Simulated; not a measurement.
The structure in question:

```
Ca Sn Ir
1.0
     4.34152    0.00000    0.00000
     0.00000   10.84190    0.00000
     0.00000    0.00000    7.59995
Ca Sn Ir
4 8 4
Direct
  0.50000 0.06795 0.75000
  0.00000 0.43205 0.25000
  0.00000 0.56795 0.75000
  0.50000 0.93205 0.25000
  0.50000 0.35440 0.95285
  0.50000 0.35440 0.54715
  0.00000 0.14560 0.04715
  0.00000 0.14560 0.45285
  0.00000 0.85440 0.95285
  0.00000 0.85440 0.54715
  0.50000 0.64560 0.04715
  0.50000 0.64560 0.45285
  0.00000 0.28881 0.75000
  0.50000 0.21119 0.25000
  0.50000 0.78881 0.75000
  0.00000 0.71119 0.25000
```

Q: Give a crystallographic description of this input.

A: It has the composition CaSn2Ir. Space group: Cmcm (No. 63). Lattice: base-centred orthorhombic. In the cell are 4 Ca, 8 Sn, 4 Ir, which makes 4 formula units.

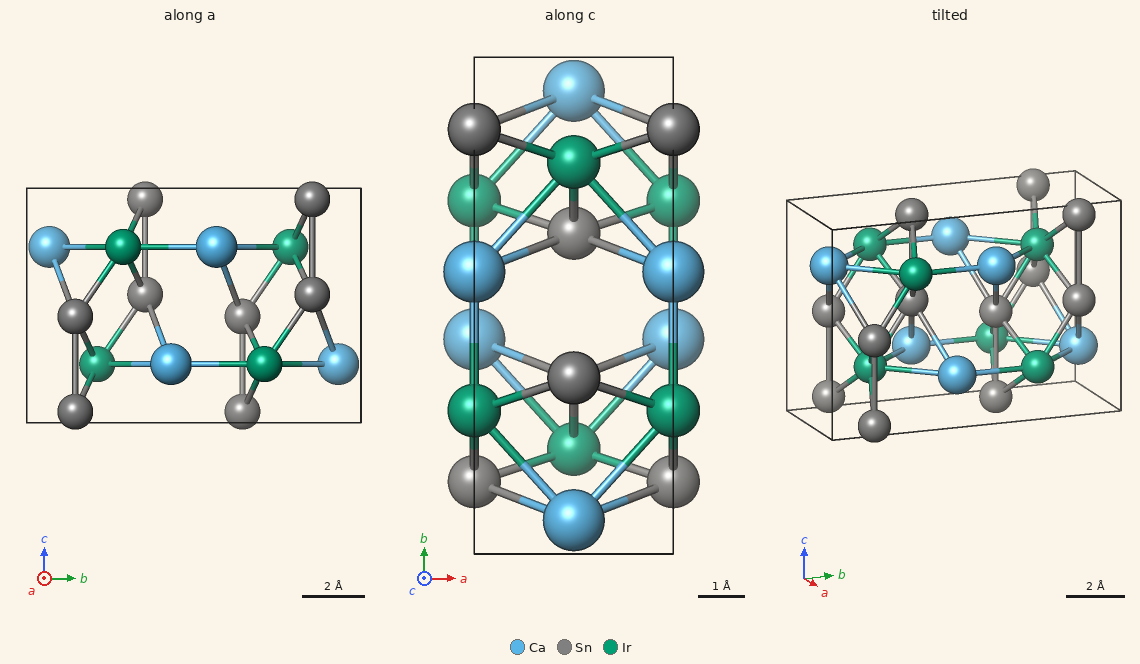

The image is a ball-and-stick drawing of a crystal, viewed along the a axis, along the c axis and slightly off an axis. The lines enclose the conventional unit cell; boundary atoms appear with their images. Colours: calcium blue, tin grey, iridium teal.

It goes back to a structure listed in the Materials Project. Earlier steps of the study may have refined or changed the cell and positions. A calculation with the program used it as input.

Time and hardware: the PBE single point behind this (8 atoms in its input) took 8 s of wall time on one thread of Intel Xeon Platinum 8375C (Ice Lake), with a peak memory of 0.54 GiB. Launch command: `dft run input.yaml --threads 1 --pin off --max-ram 2560MiB --backend cpu --events-out ev --progress --plain --runs-dir out`. The host was shared, and the program was a development build.
